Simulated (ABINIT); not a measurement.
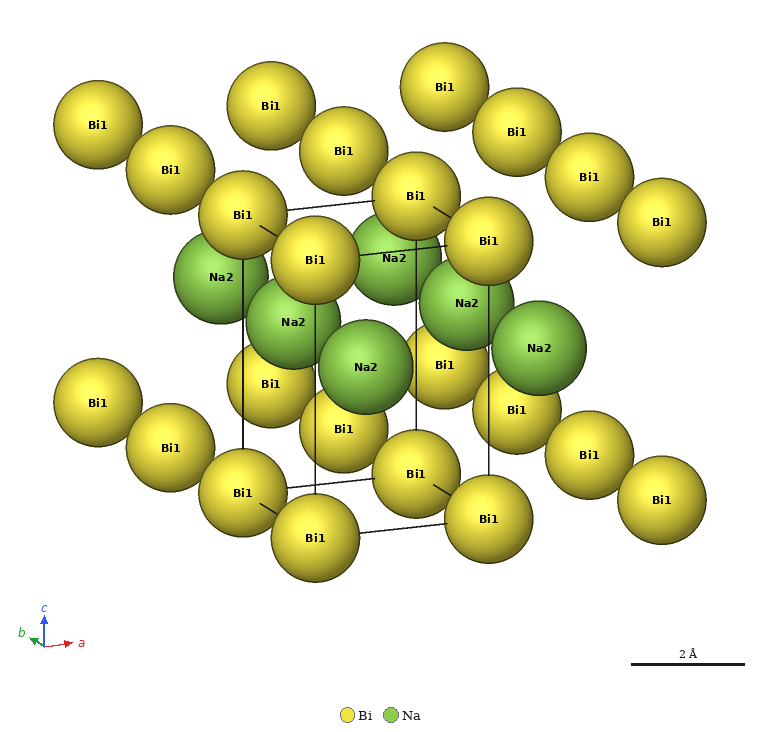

The structure (spheres-only view of the cell of the calculation, repeated 2 × 3 × 1, seen slightly off an axis; atoms are numbered from 1 in the order of the input).

# NaBi: positron calculation (part 1 of 2)

- system: NaBi (P4/mmm, 2 atoms in the cell)
- method: Kohn-Sham DFT of a periodic cell, PBEsol, JTH PAW PBE v2.0, no spin polarisation (ABINIT 10.8.3)

The structure derives from a Materials Project entry.

The input
```
# Datasets
ndtset 2

# Pseudopotentials
pp_dirpath "./"
pseudos "Bi.GGA_PBE-JTH.xml, Na.GGA_PBE-JTH.xml"

# Structure
acell 6.2834796199 6.2834796199 9.626985507
rprim
     1.0000000000     0.0000000000     0.0000000000
     0.0000000000     1.0000000000     0.0000000000
     0.0000000000     0.0000000000     1.0000000000
ntypat 2
znucl 83 11
natom 2
typat 1 2
chkprim 0
chksymtnons 0
tolsym 1.0e-6
xred
            0.0            0.0            0.0
            1/2            1/2            1/2

# Plane-wave basis
ecut 40.0
pawecutdg 62.0
ecutsm 0.5

# Exchange and correlation
ixc -116133

# SCF cycle
nstep 80

# Output
iomode 3
prteig 0
prtebands 0
prtwf 0

# Dataset 1: electrons
kptopt1 1
ngkpt1 6 6 4
nshiftk1 1
shiftk1 0.0 0.0 0.0
nband1 16
occopt1 6
tsmear1 0.2 eV
tolvrs1 1.0e-10
prtden1 1

# Dataset 2: positron in the electrons' density
positron2 1
ixcpositron2 3
getden2 1
kptopt2 0
nkpt2 1
kpt2 0.0 0.0 0.0
nband2 1
occopt2 2
occ2 1.0
posocc2 1.0
toldfe2 1.0e-7
nline2 10
nnsclo2 2
optforces2 0
optstress2 0
prtden2 0
```

Command:
```bash
abinit run.abi > log 2>&1
```

The program's output
```
.Version 10.8.3 of ABINIT
 DATASET    1 : space group P4/m m m (#123); Bravais tP (primitive tetrag.)
================================================================================
 Values of the parameters that define the memory need for DATASET  1.
     intxc =       0    ionmov =       0      iscf =      17    lmnmax =      18
     lnmax =       6     mgfft =      60  mpssoang =       3    mqgrid =    3413
     natom =       2  nloc_mem =       2    nspden =       1   nspinor =       1
    nsppol =       1      nsym =      16    n1xccc =       1    ntypat =       2
    occopt =       6   xclevel =       2
       mpw =        4616          nfft =       77760          nkpt =          30
 PAW method is used; the additional fine FFT grid is defined by:
   mgfftf=        72    nfftf =    165888
================================================================================
================================================================================

 DATASET    2 : space group P4/m m m (#123); Bravais tP (primitive tetrag.)
================================================================================
 Values of the parameters that define the memory need for DATASET  2.
     intxc =       0    ionmov =       0      iscf =      17    lmnmax =      18
     lnmax =       6     mgfft =      60  mpssoang =       3    mqgrid =    3413
     natom =       2  nloc_mem =       2    nspden =       1   nspinor =       1
    nsppol =       1      nsym =      16    n1xccc =       1    ntypat =       2
    occopt =       2   xclevel =       2
       mpw =        2294          nfft =       77760          nkpt =           1
 PAW method is used; the additional fine FFT grid is defined by:
   mgfftf=        72    nfftf =    165888
================================================================================
================================================================================

--------------------------------------------------------------------------------
------------- Echo of variables that govern the present computation ------------
--------------------------------------------------------------------------------
 -outvars: echo values of preprocessed input variables --------
            acell      6.2834796199E+00  6.2834796199E+00  9.6269855070E+00 Bohr
              amu      2.08980370E+02  2.29897680E+01
          chkprim           0
      chksymtnons           0
             ecut      4.00000000E+01 Hartree
           ecutsm      5.00000000E-01 Hartree
           getden1          0
           getden2          1
              ixc     -116133
      ixcpositron1          1
      ixcpositron2          3
           jdtset        1    2
           kptopt1          1
           kptopt2          0
         kptrlatt        6    0    0      0    6    0      0    0    4
          kptrlen1     3.77008777E+01
          kptrlen2     3.00000000E+01
            natom           2
            nband1         16
            nband2          1
           ndtset           2
            ngfft          36      36      60
          ngfftdg          48      48      72
             nkpt1         30
             nkpt2          1
            nline1          4
            nline2         10
           nnsclo1          0
           nnsclo2          2
            nstep          80
             nsym          16
           ntypat           2
           occopt1          6
           occopt2          2
        optforces1          2
        optforces2          0
        optstress1          1
        optstress2          0
        pawecutdg      6.20000000E+01 Hartree
         positron1          0
         positron2          1
           prtden1          1
           prtden2          0
        prtebands           0
           prteig           0
            prtwf           0
           shiftk1     0.00000000E+00  0.00000000E+00  0.00000000E+00
           shiftk2     5.00000000E-01  5.00000000E-01  5.00000000E-01
          spgroup         123
           toldfe1     0.00000000E+00 Hartree
           toldfe2     1.00000000E-07 Hartree
           tolsym      1.00000000E-06
           tolvrs1     1.00000000E-10
           tolvrs2     0.00000000E+00
           tsmear1     7.34986444E-03 Hartree
           tsmear2     1.00000000E-02 Hartree
            typat      1  2
           useylm           1
           xangst      0.0000000000E+00  0.0000000000E+00  0.0000000000E+00
                       1.6625371089E+00  1.6625371089E+00  2.5471906683E+00
            xcart      0.0000000000E+00  0.0000000000E+00  0.0000000000E+00
                       3.1417398099E+00  3.1417398099E+00  4.8134927535E+00
             xred      0.0000000000E+00  0.0000000000E+00  0.0000000000E+00
                       5.0000000000E-01  5.0000000000E-01  5.0000000000E-01
            znucl       83.00000   11.00000

================================================================================

 chkinp: Checking input parameters for consistency, jdtset=   1.

 chkinp: Checking input parameters for consistency, jdtset=   2.

================================================================================
== DATASET  1 ==================================================================

--- !DatasetInfo
iteration_state: {dtset: 1, }
dimensions: {natom: 2, nkpt: 30, mband: 16, nsppol: 1, nspinor: 1, nspden: 1, mpw: 4616, }
cutoff_energies: {ecut:  40.0, pawecutdg:  62.0, }
electrons: {nelect:   2.40000000E+01, charge:   0.00000000E+00, occopt:   6.00000000E+00, tsmear:   7.34986444E-03, }
meta: {optdriver: 0, ionmov: 0, optcell: 0, iscf: 17, paral_kgb: 0, }
...

 Real(R)+Recip(G) space primitive vectors, cartesian coordinates (Bohr,Bohr^-1):
 R(1)=  6.2834796  0.0000000  0.0000000  G(1)=  0.1591475  0.0000000  0.0000000
 R(2)=  0.0000000  6.2834796  0.0000000  G(2)=  0.0000000  0.1591475  0.0000000
 R(3)=  0.0000000  0.0000000  9.6269855  G(3)=  0.0000000  0.0000000  0.1038747
 Unit cell volume ucvol=  3.8009376E+02 bohr^3
 Angles (23,13,12)=  9.00000000E+01  9.00000000E+01  9.00000000E+01 degrees

 Coarse grid specifications (used for wave-functions):

 getcut: wavevector=  0.0000  0.0000  0.0000  ngfft=  36  36  60
         ecut(hartree)=     40.000   => boxcut(ratio)=   2.01237

 Fine grid specifications (used for densities):

 getcut: wavevector=  0.0000  0.0000  0.0000  ngfft=  48  48  72
         ecut(hartree)=     62.000   => boxcut(ratio)=   2.10999

--- Pseudopotential description ------------------------------------------------
- pspini: atom type   1  psp file is ./Bi.GGA_PBE-JTH.xml
 Pseudopotential format is: paw10
 basis_size (lnmax)=  6 (lmn_size= 18), orbitals=   0   0   1   1   2   2
 Spheres core radius: rc_sph= 2.41230754
 Shapefunction is BESSEL type: shapef(r,l)=aa(1,l)*jl(q(1,l)*r)+aa(2,l)*jl(q(2,l)*r)
 Radius for shape functions =  2.20555141
 Compensation charge density is not taken into account in XC energy/potential

- pspini: atom type   2  psp file is ./Na.GGA_PBE-JTH.xml
 Pseudopotential format is: paw10
 basis_size (lnmax)=  4 (lmn_size=  8), orbitals=   0   0   1   1
 Spheres core radius: rc_sph= 1.60198715
 Shapefunction is SIN type: shapef(r)=[sin(pi*r/rshp)/(pi*r/rshp)]**2
 Radius for shape functions =  1.40530451
 Compensation charge density is not taken into account in XC energy/potential

   1.10563714E+03                                ecore*ucvol(ha*bohr**3)
--------------------------------------------------------------------------------

================================================================================

--- !BeginCycle
iteration_state: {dtset: 1, }
solver: {iscf: 17, nstep: 80, nline: 4, wfoptalg: 10, }
tolerances: {tolvrs: 1.00E-10, }
...

     iter   Etot(hartree)      deltaE(h)  residm     nres2
 ETOT  1  -113.58805279173    -1.136E+02 5.278E+01 5.596E+01
 ETOT  2  -120.18410314498    -6.596E+00 8.978E-01 2.914E+01
 ETOT  3  -120.21832949945    -3.423E-02 5.451E-01 9.154E+00
 ETOT  4  -120.21598870608     2.341E-03 7.304E-02 3.979E+00
 ETOT  5  -120.21167506971     4.314E-03 1.842E-02 8.115E-01
 ETOT  6  -120.21072518784     9.499E-04 3.153E-03 8.469E-02
 ETOT  7  -120.21062772779     9.746E-05 3.557E-03 6.917E-04
 ETOT  8  -120.21063102463    -3.297E-06 1.420E-03 6.888E-04
 ETOT  9  -120.21062978069     1.244E-06 2.943E-03 5.560E-05
 ETOT 10  -120.21062967886     1.018E-07 1.435E-03 1.002E-06
 ETOT 11  -120.21062967975    -8.897E-10 1.849E-03 1.321E-07
 ETOT 12  -120.21062968011    -3.667E-10 8.634E-04 1.522E-08
 ETOT 13  -120.21062968014    -2.548E-11 7.726E-04 2.951E-09
 ETOT 14  -120.21062968012     1.900E-11 3.527E-04 1.262E-10
 ETOT 15  -120.21062968012     1.194E-12 2.847E-04 1.334E-11

 At SCF step   15       nres2   =  1.33E-11 < tolvrs=  1.00E-10 =>converged.

 Cartesian components of stress tensor (hartree/bohr^3)
  sigma(1 1)=  2.36946423E-06  sigma(3 2)=  0.00000000E+00
  sigma(2 2)=  2.36946423E-06  sigma(3 1)=  0.00000000E+00
  sigma(3 3)= -1.15860453E-06  sigma(2 1)=  0.00000000E+00

--- !ResultsGS
iteration_state: {dtset: 1, }
comment   : Summary of ground state results
lattice_vectors:
- [  6.2834796,   0.0000000,   0.0000000, ]
- [  0.0000000,   6.2834796,   0.0000000, ]
- [  0.0000000,   0.0000000,   9.6269855, ]
lattice_lengths: [   6.28348,    6.28348,    9.62699, ]
lattice_angles: [ 90.000,  90.000,  90.000, ] # degrees, (23, 13, 12)
lattice_volume:   3.8009376E+02
convergence: {deltae:  1.194E-12, res2:  1.334E-11, residm:  2.847E-04, diffor: null, }
etotal    :  -1.20210630E+02
entropy   :   0.00000000E+00
fermie    :   1.64523681E-01
cartesian_stress_tensor: # hartree/bohr^3
- [  2.36946423E-06,   0.00000000E+00,   0.00000000E+00, ]
- [  0.00000000E+00,   2.36946423E-06,   0.00000000E+00, ]
- [  0.00000000E+00,   0.00000000E+00,  -1.15860453E-06, ]
pressure_GPa:  -3.5112E-02
xred      :
- [  0.0000E+00,   0.0000E+00,   0.0000E+00, Bi]
- [  5.0000E-01,   5.0000E-01,   5.0000E-01, Na]
cartesian_forces: # hartree/bohr
- [ -0.00000000E+00,  -0.00000000E+00,  -0.00000000E+00, ]
- [ -0.00000000E+00,  -0.00000000E+00,  -0.00000000E+00, ]
force_length_stats: {min:   0.00000000E+00, max:   0.00000000E+00, mean:   0.00000000E+00, }
...

 Integrated electronic density in atomic spheres:
 ------------------------------------------------
 Atom  Sphere_radius  Integrated_density
    1        2.41231         12.18527994
    2        1.60199          7.62118378

================================================================================

 ----iterations are completed or convergence reached----

 Mean square residual over all n,k,spin=   85.139E-08; max=  28.467E-05
 reduced coordinates (array xred) for    2 atoms
       0.000000000000      0.000000000000      0.000000000000
       0.500000000000      0.500000000000      0.500000000000
 rms dE/dt=  0.0000E+00; max dE/dt=  0.0000E+00; dE/dt below (all hartree)
    1       0.000000000000      0.000000000000      0.000000000000
    2       0.000000000000      0.000000000000      0.000000000000

 cartesian coordinates (angstrom) at end:
    1      0.00000000000000     0.00000000000000     0.00000000000000
    2      1.66253710888438     1.66253710888438     2.54719066827089
```
